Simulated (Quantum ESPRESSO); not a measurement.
System: rocksalt PbTe, space group Fm-3m, 2 atoms in the primitive cell.

```cif
data_structure
_symmetry_space_group_name_H-M 'Fm-3m'
_symmetry_Int_Tables_number 225
_cell_length_a 6.4620
_cell_length_b 6.4620
_cell_length_c 6.4620
_cell_angle_alpha 90.000
_cell_angle_beta 90.000
_cell_angle_gamma 90.000
_cell_volume 269.84
loop_
_atom_site_label
_atom_site_type_symbol
_atom_site_symmetry_multiplicity
_atom_site_Wyckoff_symbol
_atom_site_fract_x
_atom_site_fract_y
_atom_site_fract_z
_atom_site_occupancy
Pb1 Pb 4 a 0.00000 0.00000 0.00000 1
Te1 Te 4 b 0.50000 0.00000 0.00000 1
```

Computed with Quantum ESPRESSO: PBE, PseudoDojo 0.4 SR PBE stringent, no spin polarisation, no spin-orbit coupling, 7×7×7 k mesh, 1225 eV cutoff, Fermi-Dirac smearing of 0.05 eV.

What does the calculation give for the electronic structure? The path is Γ–X–W–K–Γ–L–U–W–L–K|U–X.

The material is gapped. The gap along this path is 0.74 eV and direct: both edges lie at L. The top valence level at L is a single band, not degenerate (spin aside). The direct gaps are 6.10 eV at X, 5.66 eV at U and 5.66 eV at K.

Spin-orbit coupling is left out, which matters for Pb and Te.

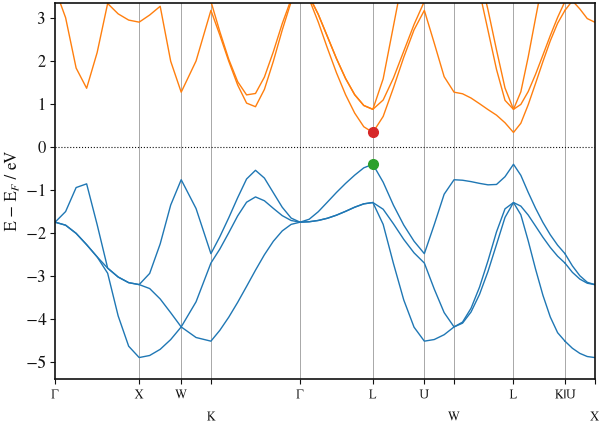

Band structure. Energies are counted from the Fermi level. The path has few k points, so lines between them are rough.

Cost: the PBE band structure behind this (2 atoms in its input) took 5.7 min (wall time) on one thread of Arm Neoverse V1. The host was shared, so the time is rough. Quantum ESPRESSO was version 7.5.
